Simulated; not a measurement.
# GaN: single-point calculation

The run: single-point calculation of GaN (slab, 10 atoms in the cell). Method and program: DFT PBE, scalar-relativistic, plane waves, PAW, no spin polarisation.

The structure derives from a Materials Project entry. It belongs to a series of runs on one base structure; here: (1 0 0) slab cut from the bulk. Figures and captions count atoms from 1; the log counts them from 0 in places.

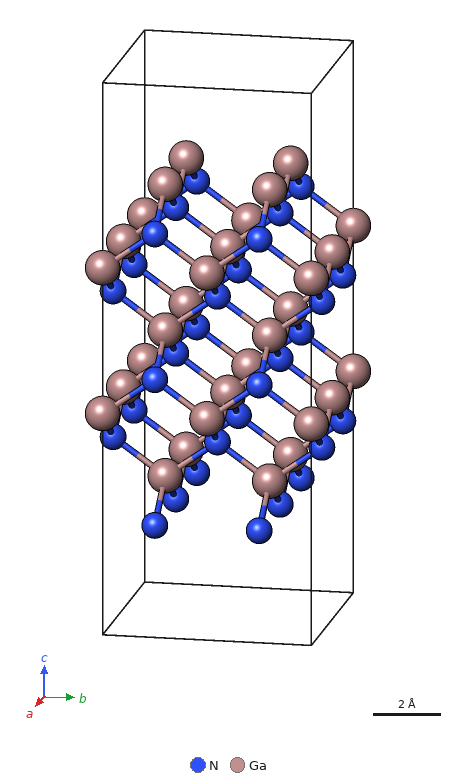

Figure 1. The input geometry (ball-and-stick view of the 2 × 2 repeat of the cell, with the vacuum cut short, seen slightly off an axis). An atom can appear more than once, as a periodic image. Near neighbours in the periodic cell (some may lie outside the picture): N has 2 Ga at 1.97 Å; Ga has 4 N at 1.97 Å; N has 4 Ga at 1.97 Å; Ga has 2 N at 1.97 Å.

Results in brief:

```json
{"quantity": "outcome", "value": "converged"}
{"quantity": "electrons treated", "value": "90"}
{"quantity": "free energy", "value": "−20834.0418 eV"}
{"quantity": "work function, top face", "value": "5.19 eV"}
{"quantity": "work function, bottom face", "value": "8.26 eV"}
{"quantity": "Fermi energy", "value": "0.772 eV"}
{"quantity": "gap on the k-point mesh", "value": "none (metallic)"}
{"quantity": "work function (upper face)", "value": "5.19 eV"}
{"quantity": "largest force (length of the vector)", "value": "1.733 eV/Å"}
{"quantity": "hardware", "value": "1 thread of Intel Xeon @ 2.70GHz, 189 GiB of memory available, shared host"}
{"quantity": "wall time", "value": "58 s"}
{"quantity": "peak memory", "value": "0.59 GiB"}
```

Warnings of the run: the exchange-correlation potential is rough where the density is thin.

The input:
```yaml
crystal:
  lattice:
    - [3.2162589128, 0.0, 0.0]
    - [0.0, 3.2162589128, 0.0]
    - [0.0, 0.0, 25.2340731927]
  atoms:
    - { symbol: "N", position: [0.0, 0.5, 0.2972171771] }
    - { symbol: Ga, position: [0.5, 0.5, 0.3422800266] }
    - { symbol: "N", position: [0.5, 0.0, 0.3873428761] }
    - { symbol: Ga, position: [0.0, 0.0, 0.4324057257] }
    - { symbol: "N", position: [0.0, 0.5, 0.4774685752] }
    - { symbol: Ga, position: [0.5, 0.5, 0.5225314248] }
    - { symbol: "N", position: [0.5, 0.0, 0.5675942743] }
    - { symbol: Ga, position: [0.0, 0.0, 0.6126571239] }
    - { symbol: "N", position: [0.0, 0.5, 0.6577199734] }
    - { symbol: Ga, position: [0.5, 0.5, 0.7027828229] }
basis:
  ecutwfc: 420
kpoints:
  mp_grid: { grid: [8, 8, 1] }
hamiltonian:
  xc: pbe
scf:
  occupations: { method: gaussian, width: 0.05 }
output:
  forces: true
  stress: true
  eigenvalues: true
  write_density: true
  write_potential: true
  elf: true
  volumetric_format: npy
efield:
  axis: 3
  dipole_correction: true
  ramp_width: 0.04
```

Command:
```bash
dft run input.yaml --threads 1 --pin off --max-ram 2560MiB --backend cpu --events-out ev --progress --plain --runs-dir out
```

Log:
```
Engine: dft, x86_64-unknown-linux-gnu
Pseudopotentials: kind: paw
Pseudopotential: N, paw, valence charge 5, recommended cutoff 420 eV (normal), N.paw
Pseudopotential: Ga, paw, valence charge 13, recommended cutoff 420 eV (normal), Ga.paw
Functional definition: PBE
  parameter kappa = 0.804
  parameter beta = 0.06672455060314922
  exchange = pbe_x(kappa = kappa, mu = beta*pi^2/3)
  correlation = pbe_c(beta = beta)
Crystal: 10 atoms, lattice volume = 261.029 Å³
Basis set: ecut = 420 eV, 5125 PW (Γ), exchange–correlation on 48×48×360 points (8 copies of the dense FFT grid, shifted against one another)
Bands: 55, of which v1, the nominal top of the filled ones, is band 45 counted from 1 (44 counted from 0)
Symmetry: 4 space group operations
Space group: Pmm2 (ITA 25), of the structure as read, at distance tolerance 6.4e-5 Å
k-points: 25 of 64
Non-local potential: N, projectors of the file, l = 0: 2, l = 1: 2, l = 2: 1
Non-local potential: Ga, projectors of the file, l = 0: 2, l = 1: 2, l = 2: 3, l = 3: 1
PAW form: soft (Blöchl's): semilocal exchange-correlation on the pseudo side does not see the compensation charge
PAW one-centre angular grid: N, 110 points (default); XC on 64 Gauss nodes
PAW one-centre angular grid: Ga, 590 points (default); XC on 64 Gauss nodes
Initial density: superposition of atomic densities (neutral atoms: chi_scale 0, normalization atom), corrected by the library's trained network
Initial wavefunctions: pseudopotential atomic-orbital guess
Functional: x = pbe(κ = 0.804, μ = 0.2195149727645171), c = pbe(β = 0.06672455060314922)
SCF iter   1: F=—  HF=-20834.058743 eV  |F-HF|=—  |Δ(HF+E_count)|=         —  Δρ=6.33e-3  dr2=2.47e-1  ethr=1.77e-3  p=0.202 e·Å  D=1.40e-1 V/Å  ΔV_dip=-3.54 eV  dr2_dipole=8.17e-2  V_vac-E_F(+/−)=4.87/8.41 eV  ⟨swp⟩=6.8  Hψ=5976  notcnv=0  defer=37
efield: sawtooth ramp at fractional position 0.9800 (placed from the atoms, in the widest stretch of the axis that holds none; the zero of the levels goes with the place), width 0.0400; the density the first Hamiltonian is built on has a dipole p = 0.202 e·Å; the dipole correction subtracts the counter field D = 1.40e-1 V/Å, which shifts the + side's vacuum level by -3.54 eV against the − side's; the planar-averaged density in the ramp window peaks in size at 1.7e-5 e/Å³
preconditioner: auto → LDOS  [metal: Δε(μ)=0.018 eV  Ē_g=15.283 eV  σ=0.050 eV  W_gap=0.20  n_scr=54 (ndim 8)  ℏωp=21.8 eV  f_vac=0.489  D(μ)=5.08/eV (n_scr^D=14)  β→1.0]
SCF iter   2: F=—  HF=-20834.043813 eV  |F-HF|=—  |Δ(HF+E_count)|=   1.49e-2  Δρ=3.85e-3  dr2=1.18e-1  ethr=2.74e-4  p=0.183 e·Å  D=1.27e-1 V/Å  ΔV_dip=-3.19 eV  dr2_dipole=7.47e-2  V_vac-E_F(+/−)=5.12/8.32 eV  ⟨swp⟩=2.4  Hψ=1863  notcnv=0  defer=103
SCF iter   3: F=—  HF=-20834.042696 eV  |F-HF|=—  |Δ(HF+E_count)|=   1.12e-3  Δρ=1.36e-3  dr2=3.46e-2  ethr=1.32e-4  p=0.181 e·Å  D=1.26e-1 V/Å  ΔV_dip=-3.17 eV  dr2_dipole=1.11e-2  V_vac-E_F(+/−)=5.13/8.30 eV  ⟨swp⟩=2.0  Hψ=1481  notcnv=0  defer=103
SCF iter   4: F=—  HF=-20834.042504 eV  |F-HF|=—  |Δ(HF+E_count)|=   1.91e-4  Δρ=1.23e-3  dr2=1.17e-2  ethr=3.85e-5  p=0.179 e·Å  D=1.24e-1 V/Å  ΔV_dip=-3.13 eV  dr2_dipole=3.89e-4  V_vac-E_F(+/−)=5.16/8.29 eV  ⟨swp⟩=1.1  Hψ=1275  notcnv=0  defer=103
SCF iter   5: F=—  HF=-20834.041964 eV  |F-HF|=—  |Δ(HF+E_count)|=   5.41e-4  Δρ=1.12e-3  dr2=1.35e-2  ethr=1.30e-5  p=0.177 e·Å  D=1.22e-1 V/Å  ΔV_dip=-3.09 eV  dr2_dipole=7.27e-3  V_vac-E_F(+/−)=5.19/8.28 eV  ⟨swp⟩=1.6  Hψ=1371  notcnv=0  defer=103
SCF iter   6: F=—  HF=-20834.041898 eV  |F-HF|=—  |Δ(HF+E_count)|=   6.58e-5  Δρ=1.16e-3  dr2=3.78e-3  ethr=1.30e-5  p=0.176 e·Å  D=1.22e-1 V/Å  ΔV_dip=-3.08 eV  dr2_dipole=1.49e-3  V_vac-E_F(+/−)=5.20/8.28 eV  ⟨swp⟩=2.0  Hψ=1321  notcnv=0  defer=103
SCF iter   7: F=—  HF=-20834.041752 eV  |F-HF|=—  |Δ(HF+E_count)|=   1.46e-4  Δρ=3.74e-4  dr2=1.67e-3  ethr=4.20e-6  p=0.175 e·Å  D=1.21e-1 V/Å  ΔV_dip=-3.06 eV  dr2_dipole=9.30e-4  V_vac-E_F(+/−)=5.21/8.26 eV  ⟨swp⟩=2.0  Hψ=1414  notcnv=0  defer=103
SCF iter   8: F=—  HF=-20834.041729 eV  |F-HF|=—  |Δ(HF+E_count)|=   2.30e-5  Δρ=1.20e-4  dr2=1.67e-4  ethr=1.86e-6  p=0.175 e·Å  D=1.21e-1 V/Å  ΔV_dip=-3.06 eV  dr2_dipole=2.64e-5  V_vac-E_F(+/−)=5.20/8.26 eV  ⟨swp⟩=1.6  Hψ=1330  notcnv=0  defer=103
SCF iter   9: F=—  HF=-20834.041743 eV  |F-HF|=—  |Δ(HF+E_count)|=   1.39e-5  Δρ=7.08e-5  dr2=2.20e-5  ethr=1.86e-7  p=0.175 e·Å  D=1.21e-1 V/Å  ΔV_dip=-3.06 eV  dr2_dipole=5.01e-6  V_vac-E_F(+/−)=5.20/8.26 eV  ⟨swp⟩=2.0  Hψ=1575  notcnv=0  defer=102
SCF iter  10: F=—  HF=-20834.041839 eV  |F-HF|=—  |Δ(HF+E_count)|=   9.60e-5  Δρ=3.31e-5  dr2=4.80e-6  ethr=2.45e-8  p=0.175 e·Å  D=1.21e-1 V/Å  ΔV_dip=-3.06 eV  dr2_dipole=2.91e-7  V_vac-E_F(+/−)=5.20/8.26 eV  ⟨swp⟩=2.0  Hψ=1611  notcnv=0  defer=102
SCF iter  11: F=—  HF=-20834.041840 eV  |F-HF|=—  |Δ(HF+E_count)|=   9.27e-7  Δρ=1.73e-5  dr2=1.98e-6  ethr=5.33e-9  p=0.175 e·Å  D=1.21e-1 V/Å  ΔV_dip=-3.06 eV  dr2_dipole=6.78e-7  V_vac-E_F(+/−)=5.20/8.26 eV  ⟨swp⟩=2.0  Hψ=2226  notcnv=0  defer=102
SCF iter  12: F=—  HF=-20834.041840 eV  |F-HF|=—  |Δ(HF+E_count)|=   5.06e-7  Δρ=1.22e-5  dr2=4.77e-7  ethr=2.20e-9  p=0.175 e·Å  D=1.21e-1 V/Å  ΔV_dip=-3.06 eV  dr2_dipole=1.26e-8  V_vac-E_F(+/−)=5.20/8.26 eV  ⟨swp⟩=2.3  Hψ=2270  notcnv=0  defer=102
SCF iter  13: F=—  HF=-20834.041840 eV  |F-HF|=—  |Δ(HF+E_count)|=   1.26e-7  Δρ=6.89e-6  dr2=2.62e-7  ethr=5.30e-10  p=0.175 e·Å  D=1.21e-1 V/Å  ΔV_dip=-3.06 eV  dr2_dipole=4.87e-8  V_vac-E_F(+/−)=5.20/8.26 eV  ⟨swp⟩=2.0  Hψ=2320  notcnv=0  defer=102
SCF iter  14: F=-20834.041840 eV  HF=-20834.041840 eV  |F-HF|=1.21e-8  |Δ(HF+E_count)|=   1.34e-7  Δρ=2.93e-6  dr2=4.59e-8  ethr=1.11e-10  p=0.175 e·Å  D=1.21e-1 V/Å  ΔV_dip=-3.06 eV  dr2_dipole=8.22e-9  V_vac-E_F(+/−)=5.20/8.26 eV  ⟨swp⟩=19.6  Hψ=12496  notcnv=0
SCF 1 converged in 14 iterations: F = -20834.041840 eV  dr2 = 4.59e-8
  greatest PAW one-centre occupation: 0.995 electrons in one spin orbital (limit 2), on the Ga atom at site 3 (counted from 0), in its partial waves of l = 2
```

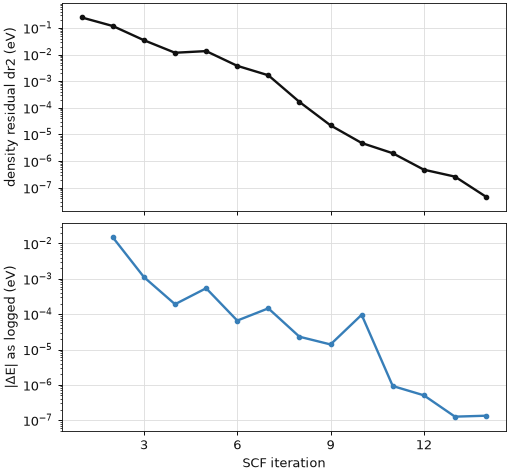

Figure 2. Convergence of the self-consistent field: density residual dr2 and size of the energy change against the SCF iteration. The residual falls almost steadily, with no more than small rises.

```
WARN: The output density's exchange-correlation potential varies sharply where the density is thin. Do not read a vacuum level from v_tot or v_xc, or from such a field of the output density. On a cell that repeats whose density bears no net charge and no dipole along the vacuum's axis use v_es (v_loc + v_h of the components); under efield.dipole_correction with no amplitude use v_es + v_field, which holds any external_charges[].barrier, or the levels of the report's work_function block, which leave it out; under a non-zero efield.amplitude the vacuum is tilted and has no level; on a cell that repeats and bears such a dipole with no correction it is tilted too, and efield.dipole_correction with no amplitude gives each side of its ramp a level where efield: is served; in a cell that repeats whose density bears a net charge (total_charge, or a fill off its count) it is curved and has none; of a slab under crystal.periodic whose density bears no net charge use v_es, which has a level on each side, short of where the two are joined; of another it falls or rises all the way out and has none; of a slab beside external_charges read slab_vacuum_level instead, which it has where they leave it neutral. The grid or the basis barely resolves most such structure, and the values can differ between equally converged runs; as a rule a tighter scf.convergence.dr2_threshold does not remove it. Where the density itself ripples (under the LDA too) a higher basis.ecutwfc lessens it. The files hold the spikes' plane waves up to the density's cutoff. Files: v_tot_of_output_density and the like, and their columns of v_z.tsv (output.write_potential); v_xc_of_output_density and the like, and their columns of v_comp_z.tsv (output.write_potential_components). Measured: with its Gaussian average of σ = 0.25 Å subtracted twice, the exchange-correlation potential is over 0.1 eV at 8 of the grid points where the equally averaged density (valence and model cores) is under 1e-3 e/Å³, and 0.152 eV at the most among them, at an averaged density of 1.0e-7 e/Å³. The input density's (outcome.potential() and, of a run that writes arrays, v_tot and v_xc) is over 0.1 eV, so measured, at 108 points of its own thin density, 0.219 eV at the most. See output.write_potential in the manual, Limitations
SCF converged after 14 iterations
Free energy (F): -20834.041840 eV
Harris-Foulkes:  -20834.041840 eV  (|F-HF|=1.21e-8)
Internal energy: -20834.032528 eV  (E = F + TS)
E sigma→0 (E₀):  -20834.037184 eV
Entropy (-TS):   -0.009313 eV (-0.931 meV/atom)
Fermi energy:    0.771648 eV
Dipole field:    D = 0.121340 V/Å  (p = 0.175038 e·Å, saw-weighted, corrected)
Work function:   Φ+ = 5.1944 eV   Φ− = 8.2563 eV
Levels:          The Fermi level and band energies are counted from a zero that moves with the ramp; work functions are not
--- Per-component energies (eV) ---
  E_band       = -867.035281
  E_kinetic    = 1219.491104
  E_local      = -100262.916314  (includes V_loc(G=0)·N_el)
  E_nonlocal   = 2368.318541
  E_hartree    = 49324.950190
  E_xc         = -638.203129
  E_vxc        = -662.338192  (∫ρ·V_xc dr)
  E_paw        = -10595.012506  (= ΣΔE_a)
  E_vpaw       = -2176.730560  (= ΣTr[D̂ρ^β])
  E_aug_tail   = 0.000159  (compensation charges beyond the density's cutoff)
  E_efield     = 0.010620  (sawtooth field / dipole correction)
  E_vefield    = -2.738330  (∫n·V_field dr)
  E_ewald      = 37749.328807
  E_smearing   = -0.009313  (= −TS)
  E_closure    = -0.000000  (closes the sum)
  Σ components = -20834.041840   (vs F -20834.041840, Δ=0.00e0)
--- Forces (eV/Å), atoms counted from 1 ---
  atom   1  N      0.00000000     0.00000000     1.33025270
  atom   2  Ga     0.00000000     0.00000000    -1.73283430
  atom   3  N      0.00000000     0.00000000     0.66355600
  atom   4  Ga     0.00000000     0.00000000    -0.44821357
  atom   5  N      0.00000000     0.00000000     0.31647274
  atom   6  Ga     0.00000000     0.00000000    -0.26454487
  atom   7  N      0.00000000     0.00000000     0.25904129
  atom   8  Ga     0.00000000     0.00000000    -0.43160683
  atom   9  N      0.00000000     0.00000000    -0.43297771
  atom  10  Ga     0.00000000     0.00000000     0.74086535
  max |Σ_I F_I| component: 1.08e-5 eV/Å
--- Stress (GPa, compression-positive) ---
       -0.046272       0.000000       0.000000
        0.000000      -0.881901       0.000000
        0.000000       0.000000      -0.048874
  P = ⅓ Tr σ = -0.3257 GPa (-3.257 kbar)
--- Band table (eV; the first three rows and the last of 25) ---
  k-point 0: bands = ["-15.6881", "-15.2705", "-14.9493", "-14.5363", "-13.7661", "-13.7351", "-13.7319", "-13.6928", "-13.6125", "-13.5860", "-13.5841", "-13.5580", "-13.4213", "-13.3270", "-13.3151", "-13.3068", "-13.2690", "-13.1298", "-13.1281", "-13.0258", "-13.0155", "-12.9629", "-12.8394", "-12.7847", "-12.3270", "-12.2865", "-12.2650", "-12.1329", "-11.9915", "-10.7777", "-5.9428", "-4.7168", "-3.2977", "-2.4783", "-2.4677", "-1.8188", "-1.7949", "-1.7813", "-1.0833", "-1.0281", "-0.3544", "-0.2669", "-0.2439", "0.6387", "0.7742", "1.5492", "2.5464", "3.2813", "3.8538", "4.4312", "5.6799", "6.3284", "6.5110", "6.9818", "7.5655"]
  k-point 1: bands = ["-15.6058", "-15.2244", "-14.9209", "-14.5134", "-13.7556", "-13.7318", "-13.7206", "-13.6803", "-13.6217", "-13.5879", "-13.5837", "-13.5469", "-13.4282", "-13.3300", "-13.3135", "-13.2580", "-13.2480", "-13.1384", "-13.1144", "-13.0142", "-13.0112", "-12.9540", "-12.8470", "-12.7107", "-12.2906", "-12.2851", "-12.2394", "-12.1409", "-11.8854", "-10.7408", "-5.8224", "-4.8584", "-3.7862", "-2.9473", "-2.5562", "-2.3573", "-1.9865", "-1.7232", "-1.3736", "-1.0313", "-0.8026", "-0.3514", "0.1969", "0.7189", "0.7616", "1.2067", "3.0521", "3.6518", "4.2808", "4.7756", "5.9295", "6.4749", "6.8457", "7.0867", "7.3282"]
  k-point 2: bands = ["-15.4221", "-15.1268", "-14.8499", "-14.4539", "-13.7477", "-13.7237", "-13.7021", "-13.6565", "-13.6417", "-13.5859", "-13.5841", "-13.4922", "-13.4435", "-13.3104", "-13.3072", "-13.1978", "-13.1581", "-13.1281", "-13.0653", "-13.0120", "-12.9640", "-12.8897", "-12.8649", "-12.5397", "-12.2817", "-12.2023", "-12.1602", "-12.0974", "-11.6500", "-10.6984", "-5.7345", "-5.4086", "-4.7666", "-4.1324", "-3.1633", "-2.9943", "-2.0266", "-1.6849", "-1.4722", "-0.9790", "-0.9142", "-0.3694", "0.2608", "0.6020", "0.7200", "0.8507", "3.8152", "4.0809", "4.7228", "5.3668", "5.4829", "6.5877", "6.7592", "7.5749", "7.8947"]
  k-point 24: bands = ["-15.1064", "-14.8960", "-14.6261", "-14.2444", "-13.7529", "-13.7227", "-13.7178", "-13.5788", "-13.5779", "-13.4958", "-13.4891", "-13.4511", "-13.3798", "-13.2853", "-13.1940", "-13.1584", "-13.0934", "-12.9894", "-12.9680", "-12.8923", "-12.8612", "-12.5919", "-12.2869", "-12.1901", "-12.1334", "-11.6611", "-11.4750", "-11.1946", "-10.7320", "-10.1273", "-6.1010", "-5.8635", "-5.4960", "-5.2114", "-4.7792", "-3.4368", "-3.3753", "-3.3001", "-3.0721", "-2.8248", "-2.7137", "-2.4243", "-1.6893", "0.1179", "0.1757", "0.9354", "2.0079", "4.0395", "4.4974", "5.7073", "6.4905", "7.0072", "7.1565", "7.3134", "7.6768"]
```

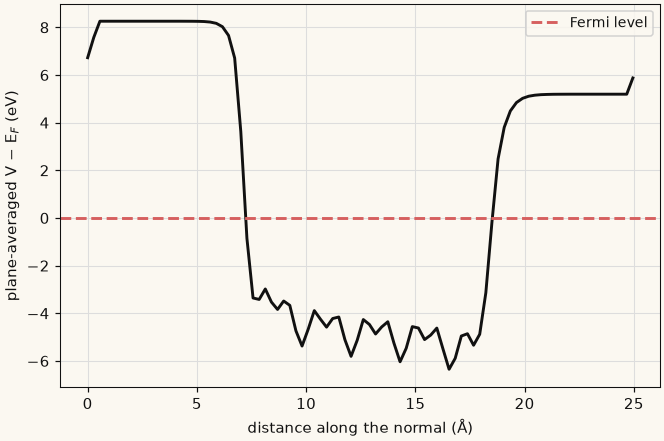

Figure 3. Plane average of the electrostatic potential energy of an electron across the cell, from the Fermi level. The vacuum level lies 5.19 eV above the Fermi level on the upper side and 8.26 eV on the lower.

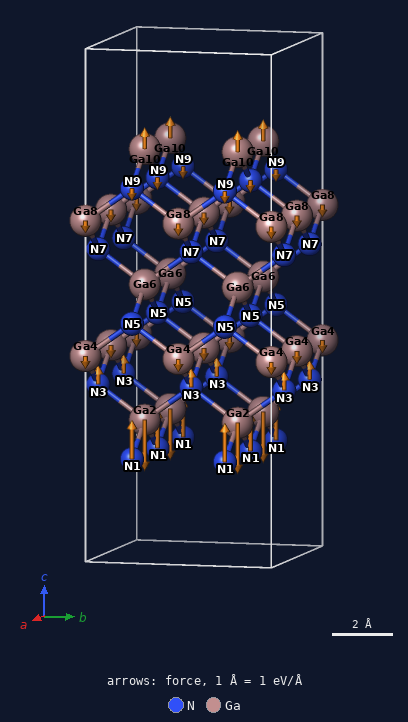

Figure 4. Forces on the atoms as orange arrows (ball-and-stick view of the 2 × 2 repeat of the cell, with the vacuum cut short, seen slightly off an axis; atoms are numbered from 1 in the order of the input). The largest act on Ga2 (1.73 eV/Å); N1 (1.33 eV/Å); Ga10 (0.74 eV/Å); N3 (0.66 eV/Å). The geometry is not a stationary point of this energy.

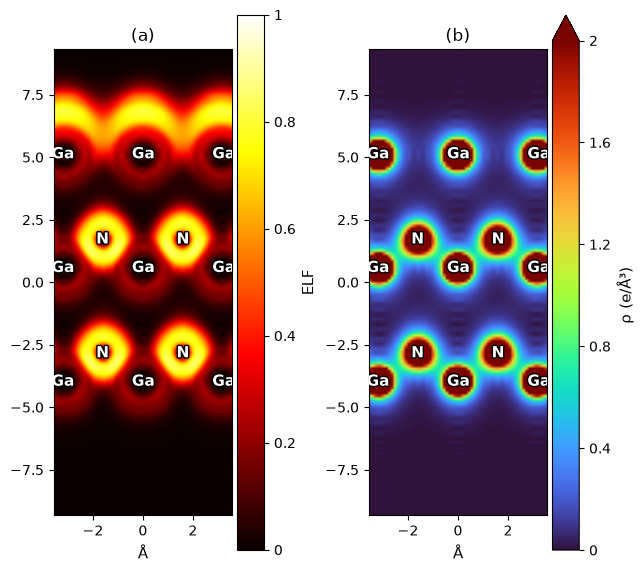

Figure 5. (a) ELF; (b) valence charge density (pseudo) on the (100) plane of the calculation cell, a cut from vacuum to vacuum. Atoms in the plane: Ga and N. Ga–N (1.97 Å): ρ is about 0.7 e/Å³ halfway; the ELF is about 0.45 at the midpoint. The density dies away to nearly zero in the vacuum. The plotted fields are those of the smooth pseudo-waves, so they aren't physical inside the PAW spheres.
